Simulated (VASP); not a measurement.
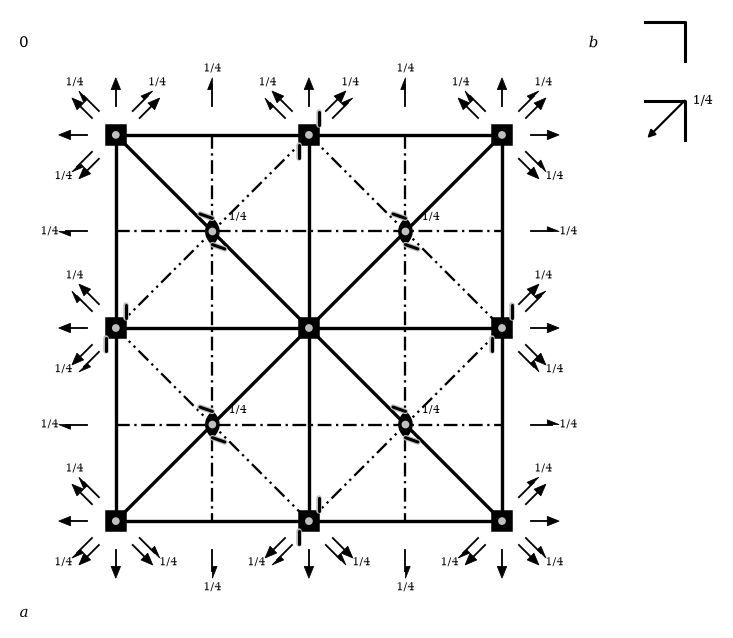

Symmetry elements of a space group, projected down c, computed from the operations of a computed or model structure of composition Ti2Pd.

Graphical symbols as in the International Tables (origin upper left, heights as fractions; handed screw axes are marked by their printed symbols).

Give the Hermann–Mauguin symbol and number.

Answer. I4/mmm, No. 139; body-centred tetragonal, point group 4/mmm, 32 general positions a cell.

List the elements shown.

Answer. 4₂ axes along c at (0, 1/2), (1/2, 0); 4 axes along c at (0, 0), (1/2, 1/2); 2₁ axes along c at (1/4, 1/4), (1/4, 3/4), (3/4, 1/4), (3/4, 3/4); inversion centres at (0, 0), (0, 1/2), (1/4, 1/4; c height 1/4), (1/4, 3/4; c height 1/4), (1/2, 0), (1/2, 1/2), (3/4, 1/4; c height 1/4), (3/4, 3/4; c height 1/4); mirror planes holding c and [1 1 0] or [−1 1 0]; e glide planes holding c and [1 1 0] or [−1 1 0]; mirror planes normal to a, at x = 0, 1/2; n glide planes normal to a, at x = 1/4, 3/4; mirror planes normal to b, at y = 0, 1/2; n glide planes normal to b, at y = 1/4, 3/4; a mirror plane normal to c at height 0; an n glide plane normal to c at height 1/4; 2 axes along [1 1 0] at heights 0, 1/4; 2 axes along [−1 1 0] at heights 0, 1/4; 2 axes along a at height 0; 2 axes along b at height 0; 2₁ axes along [1 1 0] at heights 0, 1/4; 2₁ axes along [−1 1 0] at heights 0, 1/4; 2₁ axes along a at height 1/4; 2₁ axes along b at height 1/4. Heights repeat every half period; positions are (a, b) fractions, modulo 1.

Cost: the PBE single point behind this (3 atoms in its input) took 4.7 min of wall time on one MPI rank of Intel Xeon Platinum 8488C (Sapphire Rapids). Launch command: `mpirun -np 1 vasp_std > vasp.out`. The host was shared with other jobs.
